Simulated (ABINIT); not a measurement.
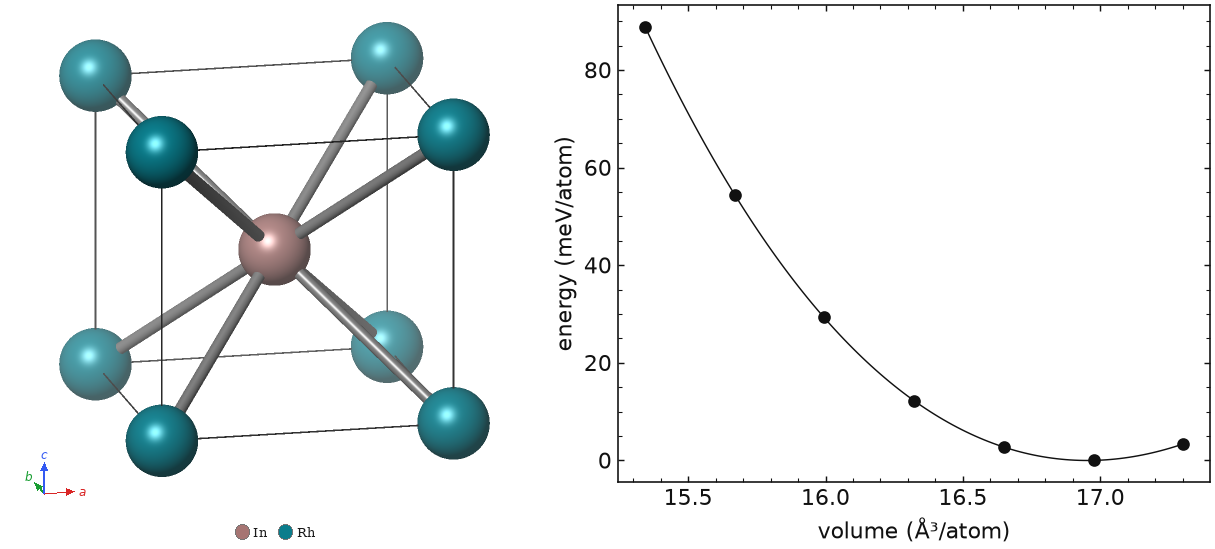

Plotted: energy against volume for InRh, space group Pm-3m (No. 221). The conventional cell is drawn beside the plot.

Starting cell:
```cif
data_structure
_symmetry_space_group_name_H-M 'P 1'
_symmetry_Int_Tables_number 1
_cell_length_a 3.1960
_cell_length_b 3.1960
_cell_length_c 3.1960
_cell_angle_alpha 90.000
_cell_angle_beta 90.000
_cell_angle_gamma 90.000
_cell_volume 32.65
loop_
_atom_site_label
_atom_site_type_symbol
_atom_site_fract_x
_atom_site_fract_y
_atom_site_fract_z
_atom_site_occupancy
In1 In 0.50000 0.50000 0.50000 1
Rh1 Rh 0.00000 0.00000 0.00000 1
```

Method: plane-wave DFT, no spin polarisation; energies at scaled volumes of the given cell, shape and fractions fixed, counted from the fit's minimum, third-order Birch-Murnaghan fit (ABINIT 10.8.3). Level: PBE.

- k mesh: 8×8×8
- occupations: Fermi–Dirac
- smearing width: 0.05 eV
- potentials: JTH PAW PBE v2.0
- wave cutoff: 598.7 eV
- program settings: ecut fine grid 1197.3 eV

This calculation gives: equilibrium volume 16.95 Å³/atom and bulk modulus 157 GPa.

Now Rh is replaced by Ca on all its sites, which gives CaIn in the same structure. How do these quantities change?

The equilibrium volume rises from 16.95 to 28.78 Å³/atom (+70 %) and the bulk modulus falls from 157 to 36 GPa (−77 %).

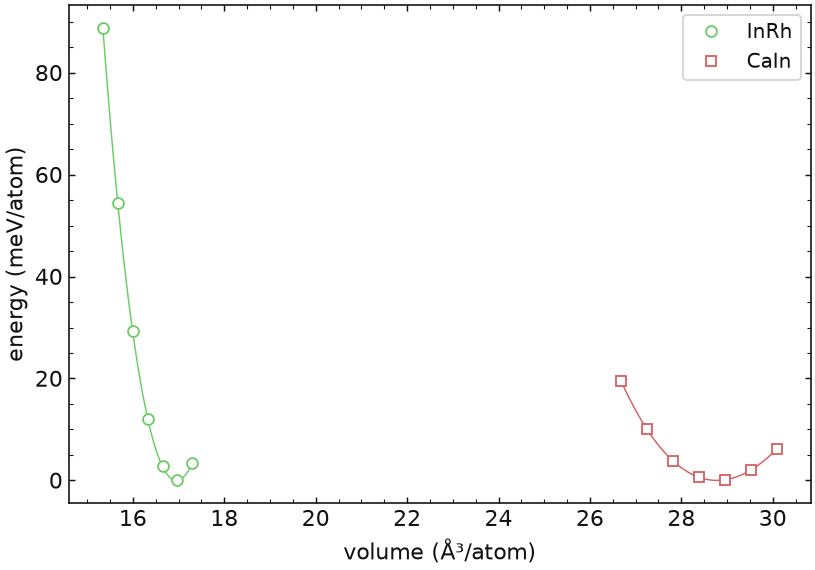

The two results together.

For both, limits of the calculation: pressures at fixed basis lie under the slope of the energies.

V0 and the bulk modulus come from third-order Birch–Murnaghan fits.

Run times: of two timed runs behind this (PBE equation of state; inputs of 2 atoms), the shorter took 91 s of wall time and the longer 2.7 min, on one thread of Arm Neoverse V1 or Intel Xeon Platinum 8375C (Ice Lake). Launch command: `abinit run.abi > log 2>&1`. The hosts were shared, so the times are rough.
